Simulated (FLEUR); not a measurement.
## Energy of Ir along an even scaling of the cell

System: Ir (Fm-3m, 1 atom in the cell).
Method: Kohn-Sham DFT of a periodic cell, PBEsol, all-electron, no spin polarisation (FLEUR MaX-R8.1 (later development tree)).

The 7 runs differ only in the geometry, by an even scaling of the cell at fixed fractional positions. The structure derives from an entry of the Crystallography Open Database.

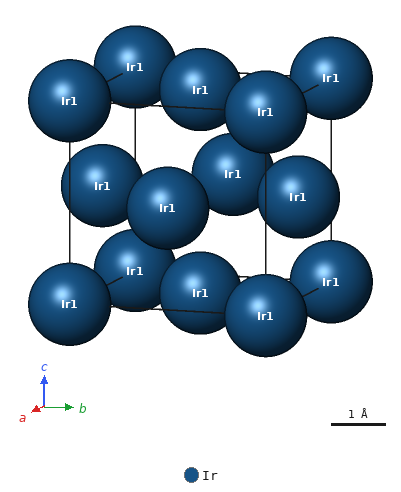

Figure 1. The structure of run 4 (spheres-only view of the cell 4 times as large as that of the calculation, set on its symmetry axes, seen slightly off an axis; atoms are numbered from 1 in the order of the input). An atom can appear more than once, as a periodic image.

## Input of run 4
```
<?xml version="1.0" encoding="UTF-8" standalone="no"?>
<fleurInput fleurInputVersion="0.39">
   <comment>
      Ir                                                                                                  
   </comment>
   <calculationSetup>
      <cutoffs Kmax="4.22" Gmax="13.1" GmaxXC="13.1" numbands="0"/>
      <scfLoop itmax="60" minDistance="0.00001" maxIterBroyd="15" imix="Anderson" alpha="0.05" precondParam="0.0" spinf="2.0" sdNocoIR="T"/>
      <coreElectrons ctail="T" frcor="F" kcrel="0" coretail_lmax="0"/>
      <xcFunctional name="PBEs" relativisticCorrections="F"/>
      <magnetism jspins="1"/>
      <soc l_soc="F" theta="0.0" phi="0.0" spav="F"/>
      <expertModes spex="0" secvar="F"/>
      <geometryOptimization l_f="T" forcealpha="1.0" forcemix="BFGS" epsdisp="0.0005" epsforce="0.0002"/>
      <ldaU l_linMix="F" mixParam="0.05" spinf="1.0"/>
   </calculationSetup>
   <cell>
      <bzIntegration valenceElectrons="31.0" mode="hist" fermiSmearingEnergy="0.00183747">
         <kPointListSelection listName="default-1"/>
         <!-- k-points included here -->
         <xi:include xmlns:xi="http://www.w3.org/2001/XInclude" href="kpts.xml"> </xi:include>
      </bzIntegration>
      <!-- symmetry operations included here -->
      <xi:include xmlns:xi="http://www.w3.org/2001/XInclude" href="sym.xml"> </xi:include>
      <bulkLattice scale="1.0">
         <bravaisMatrix>
            <row-1>    0.0000000000000000     3.6199593642837598     3.6199593642837598</row-1>
            <row-2>    3.6199593642837598     0.0000000000000000     3.6199593642837598</row-2>
            <row-3>    3.6199593642837598     3.6199593642837598     0.0000000000000000</row-3>
         </bravaisMatrix>
      </bulkLattice>
   </cell>
   <atomSpecies>
      <species name="Iridium (Ir)" element="Ir" atomicNumber="77">
         <mtSphere radius="2.32" gridPoints="783" logIncrement="0.017"/>
         <atomicCutoffs lmax="9" lnonsphr="9"/>
         <electronConfig flipSpins="F">
            <coreConfig>(1s1/2) (2s1/2) (2p1/2) (2p3/2) (3s1/2) (3p1/2) (3p3/2) (4s1/2) (3d3/2) (3d5/2) (4p1/2) (4p3/2) (4d3/2) (4d5/2)</coreConfig>
            <valenceConfig>(4f5/2) (4f7/2) (5s1/2) (5p1/2) (5p3/2) (6s1/2) (5d3/2) (5d5/2)</valenceConfig>
            <stateOccupation state="(5d3/2)" spinUp="1.400000" spinDown="1.400000"/>
            <stateOccupation state="(5d5/2)" spinUp="2.100000" spinDown="2.100000"/>
         </electronConfig>
         <energyParameters s="6" p="6" d="5" f="5"/>
         <lo type="SCLO" l="0" n="5" eDeriv="0"/>
         <lo type="SCLO" l="0" n="5" eDeriv="1"/>
         <lo type="SCLO" l="1" n="5" eDeriv="0"/>
         <lo type="SCLO" l="1" n="5" eDeriv="1"/>
         <lo type="SCLO" l="3" n="4" eDeriv="0"/>
         <lo type="SCLO" l="3" n="4" eDeriv="1"/>
         <lo type="SCLO" l="2" n="5" eDeriv="2"/>
      </species>
   </atomSpecies>
   <atomGroups>
      <atomGroup species="Iridium (Ir)">
         <relPos label="                   1">.0000000000 .0000000000 .0000000000</relPos>
         <force calculate="T" relaxXYZ="TTT"/>
      </atomGroup>
   </atomGroups>
   <output dos="F" band="F" slice="F">
      <checks vchk="F" cdinf="F"/>
      <bandDOS minEnergy="-.5*Htr" maxEnergy="0.5*Htr" sigma="0.015" storeEVData="T"/>
      <vacuumDOS vacdos="F" integ="F" star="F" nstars="0" locx1="0.0" locy1="0.0" locx2="0.0" locy2="0.0" nstm="0" tworkf="0.0"/>
      <unfoldingBand unfoldBand="F" supercellX="1" supercellY="1" supercellZ="1"/>
      <plotting iplot="0" polar="F">
         <plot TwoD="T" vec1="  1.0  0.0  0.0" vec2="  0.0  1.0  0.0" vec3="  0.0  0.0  1.0" zero="  0.0  0.0  0.0" file="plot"/>
      </plotting>
      <chargeDensitySlicing numkpt="0" minEigenval="0.0" maxEigenval="0.0" nnne="0" pallst="F"/>
      <specialOutput eonly="F"/>
      <moessbauerParams electricFieldGradient="T" isomerShift="T" coreHyperfine="T" valenceHyperfine="T"/>
      <magneticCircularDichroism mcd="F" energyLo="-10.0" energyUp="0.0"/>
   </output>
  <!-- We include the file relax.xml here to enable relaxations (see documentation) -->
  <xi:include xmlns:xi="http://www.w3.org/2001/XInclude" href="relax.xml"> <xi:fallback/> </xi:include>
</fleurInput>
```

Command:
```bash
inpgen -f crystal.txt -profile fastHighL; fleur_MPI
```

Lattice vectors (Å) and fractional positions of run 4:
```
   0.000000    1.915600    1.915600
   1.915600    0.000000    1.915600
   1.915600    1.915600    0.000000
Ir  0.000000  0.000000  0.000000
```

Run 2 has the same physical settings and fractional positions; its lattice vectors (Å) are:
```
   0.000000    1.889710    1.889710
   1.889710    0.000000    1.889710
   1.889710    1.889710    0.000000
```

## Results, with one run withheld

| run | volume per atom (Å³) | free energy per atom, from the lowest run given (meV) |
| --- | --- | --- |
| 1 | 13.215 | 65.64 |
| 2 | 13.496 | ? |
| 3 | 13.778 | 6.16 |
| 4 | 14.059 | 0.00 |
| 5 | 14.340 | 7.69 |
| 6 | 14.621 | 27.19 |
| 7 | 14.902 | 57.35 |

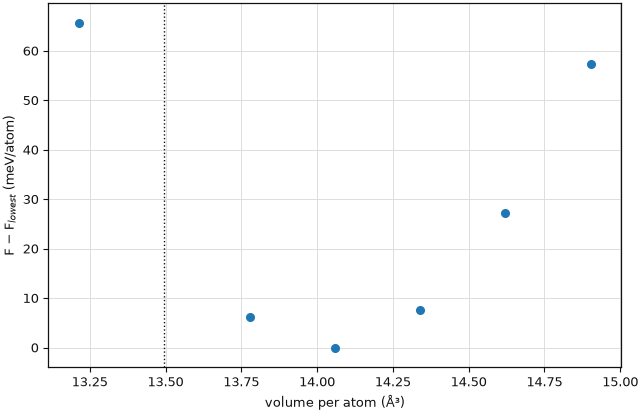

Figure 2. Free energy per atom of the runs given; the dotted line marks run 2.

Estimate the energy of run 2 from the others.

A cubic polynomial in V^(−2/3) (the Birch–Murnaghan form), fitted to the 6 runs given, misses them by at most 0.12 meV per atom. With x = V^(−2/3) − 0.17106 Å⁻², it reads F = 0.87638 − 2028.9 x + 1.2856e+06 x² + 3.2562e+06 x³ (meV per atom). At run 2 it gives 27.35 meV per atom, and the run itself gives 27.25. The fit has its minimum at 14.037 Å³ per atom, where V d²F/dV² gives 387 GPa: the bulk modulus at this level, since symmetry fixes the shape and the positions.

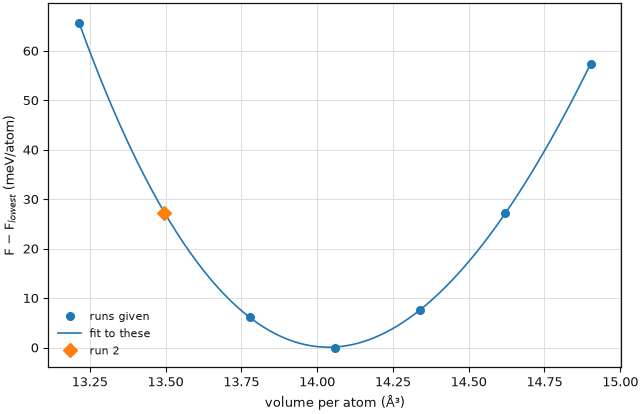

Figure 3. The fit and the withheld run.

## Output (run 2)
```
Welcome to FLEUR        (www.flapw.de)
      MaX-Release 8.1          (www.max-centre.eu)

 ========== k-point set info ==========
 Selected k-point list: default-1
 k-point list type: mesh
 12 x 12 x 12
 Number of k points: 72

 ------------Calculation Setup---------------------------
 Number of MPI-tasks      :            1
 Number of PE/node        :            1
 Number of OMP-threads    :            1
 Most efficient MPI parallelization for:
           1           2           3           4           6           8           9          12          18          24          36          72
 Additional eigenvalue parallelization possible
 Number of basis functions:          174
 Approximate size of matrices (H+S) per k-point:         0.000 GB
 --------------------------------------------------------

 Iteration:     1   Distance:      16.14738611 me/bohr^3

 Iteration:     2   Distance:      14.83368582 me/bohr^3

 Iteration:     3   Distance:       6.36381423 me/bohr^3

 Iteration:     4   Distance:       1.49773766 me/bohr^3

 Iteration:     5   Distance:       1.11891840 me/bohr^3

 Iteration:     6   Distance:       0.11267418 me/bohr^3

 Iteration:     7   Distance:       0.11254688 me/bohr^3

 Iteration:     8   Distance:       0.01083369 me/bohr^3

 Iteration:     9   Distance:       0.00304107 me/bohr^3

 Iteration:    10   Distance:       0.00084124 me/bohr^3

 Iteration:    11   Distance:       0.00005886 me/bohr^3

 Iteration:    12   Distance:       0.00006250 me/bohr^3

 Iteration:    13   Distance:       0.00000088 me/bohr^3

 ********************************************************************
 Run finished successfully
 Stop message:
   all done
 ********************************************************************
```

Notes: Spin–orbit coupling is left out, which matters for Ir.

Wall-clock times: PBEsol equation of state (6 runs), 16 to 19 s each; PBEsol single point, 38 s. They ran on one thread of Intel Xeon Platinum 8259CL (Skylake/Cascade Lake). The times give a sense of scale, and aren't a controlled comparison. The hosts were shared with other jobs.
